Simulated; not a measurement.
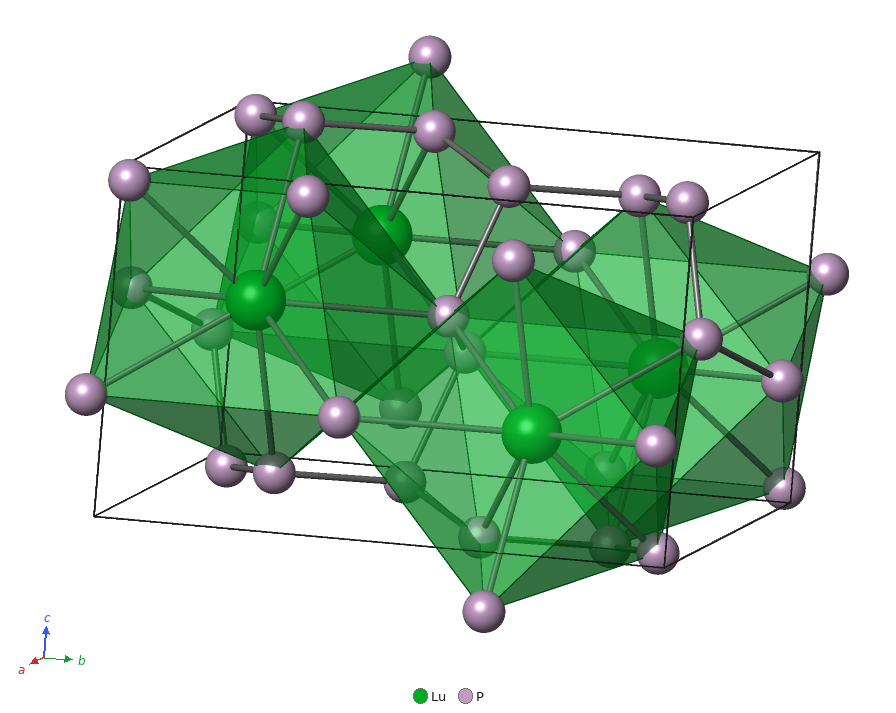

Polyhedral representation of a periodic structure, projected slightly off an axis. The edges of the conventional unit cell are marked. Some atoms of the next cells are drawn as well.

LuP₅, space group P2_1/m (No. 11), a = 4.91 Å, b = 9.29 Å, c = 5.29 Å, α = 90.00°, β = 102.49°, γ = 90.00°.

Calculation details: unnamed code, DFT r2SCAN, scalar-relativistic, plane waves, PAW; E_cut = 500 eV, k-mesh 6×4×6, Gaussian smearing of 0.05 eV, no spin polarisation.

Does it come out as a metal, or with a gap?

Answer. A semiconductor at this level, with a gap of 0.37 eV on the k-mesh (the true edges may lie between mesh points, so the gap can be somewhat smaller).

It goes back to a structure listed in the Materials Project. The atoms were relaxed in a fixed cell with DFT r2SCAN, scalar-relativistic, plane waves, PAW.

Time and hardware: the r2SCAN elastic-constant run behind this (12 atoms in its input) took 12 min on 4 threads of AMD EPYC 9R45 (Zen 5), with a peak memory of 2.3 GiB. The host was shared, so the time is rough. The program was a development build.
